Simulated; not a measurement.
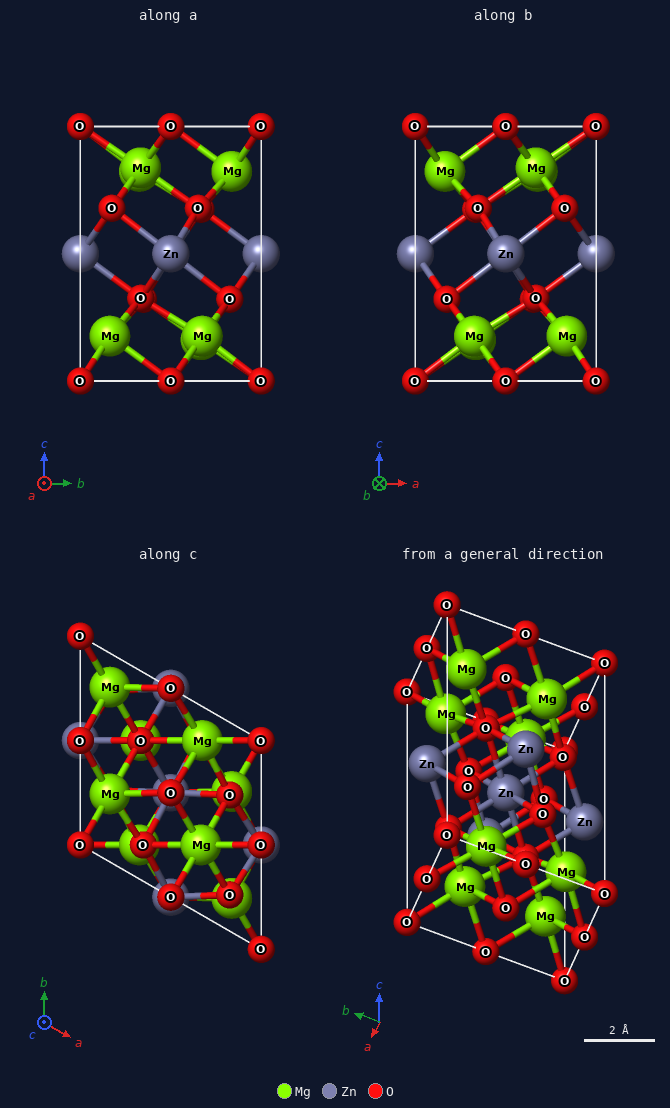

The structure above is drawn in ball-and-stick style and viewed along the a axis, along the b axis, along the c axis and from a general direction. The edges of the conventional unit cell are marked.

Sticks join Mg–O up to 2.58 Å, O–Zn up to 2.44 Å (cut-off distances).

Question: Determine the stoichiometry.

Answer: Mg$_{8}$Zn$_{3}$O$_{12}$. The cell holds 8 Mg, 3 Zn, 12 O, counting shared atoms by their share.

Question: Lattice type?

Answer: Primitive hexagonal lattice; the crystal system is trigonal.

Question: What does the coordination shell of Mg look like?

Answer: Each Mg has six O in a distorted octahedral arrangement at about 2.0 to 2.2 Å.

Question: To which atoms is each Zn bonded?

Answer: Six O in an octahedral arrangement at about 2.1 Å.

Question: In how many dimensions do the bonds extend?

Answer: The bonds build a three-dimensional framework.

It goes back to a structure listed in the Materials Project. Later steps of the study changed the cell or its atoms. It was the input of a calculation with the program.

Time and hardware: the PBEsol path search behind this (23 atoms in its input) needed 10 min of wall time on 4 threads of Arm Neoverse V2, with a peak memory of 2.9 GiB. The host was shared with other jobs. The program was a development build.
